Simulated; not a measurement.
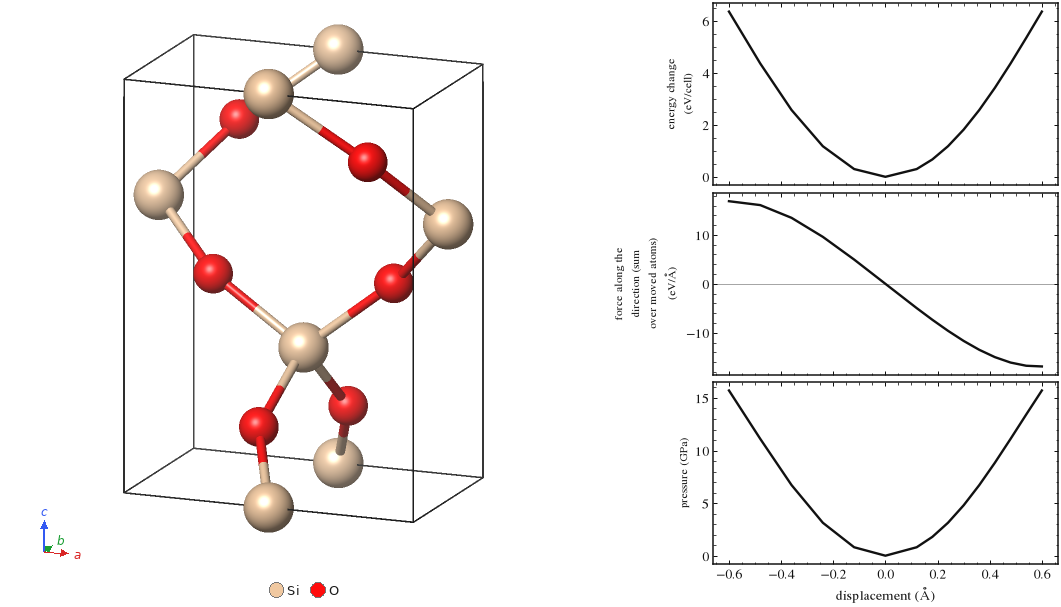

The plot gives the computed energy change, force along the direction (sum over moved atoms) and pressure against displacement for SiO₂, space group P6_222 (No. 180). The cell is drawn beside the plot.

The given structure:
```xyz
9
Lattice="5.1049 0.0000 0.0000 -2.5524 4.4210 0.0000 0.0000 0.0000 5.5847" Properties=species:S:1:pos:R:3 pbc="T T T"
Si    2.5524    0.0000    0.0000
Si    1.2762    2.2105    1.8616
Si   -1.2762    2.2105    3.7231
O     1.5924    0.9194    0.9308
O     0.0000    1.8388    2.7923
O     3.5124    0.9194    4.6539
O     0.9600    3.5016    0.9308
O     2.5524    2.5822    2.7923
O    -0.9600    3.5016    4.6539
```

How it was computed, with an electronic-structure code: one atom of a crystal moved along a line, all else fixed, by plane-wave density functional theory with PAW datasets, free energies less that of the undisturbed cell, pressure positive in compression; scalar-relativistic. Level: PBE, no spin polarisation.

- wave cutoff: 420 eV
- k mesh: 6×6×4
- occupations: Gaussian
- smearing width: 0.05 eV
- k shift: (0, 0, 0) (mesh steps)
- start: relaxed
- moved atom: 1
- direction: (1, 0, 0) (Cartesian unit vector)

The points at displacement −0.48, −0.24, 0.12, 0.36 and 0.6 follow from computed ones by symmetry.

Is the given structure stable along this path?

Yes: the energy rises on both sides of the starting structure, which is therefore a minimum along this path.

What does the force along the direction (sum over moved atoms) do across the range?

It falls from 16.9 eV/Å at displacement −0.60 Å to −16.9 eV/Å at 0.60 Å, and changes sign near 0.00 Å.

How does the pressure vary with displacement?

It goes from 15.7 GPa at displacement −0.60 Å to 15.7 GPa at 0.60 Å, not monotonically, with a low of 0.0 GPa at 0.00 Å.

What does the calculation give for the harmonic force constant k (E = k x²/2 near the start)?

41.8 eV/Å².

Timing: 10 of the runs behind this (PBE single point; inputs of 9 atoms) took 5.2 to 14 s of wall time each (median 9.3 s), on 2 threads of Arm Neoverse V1. Launch command: `dft run input.yaml --threads 2 --pin off --max-ram 5120MiB --backend cpu --events-out ev --progress --plain --runs-dir out`. The hosts were shared, and the program was a development build.
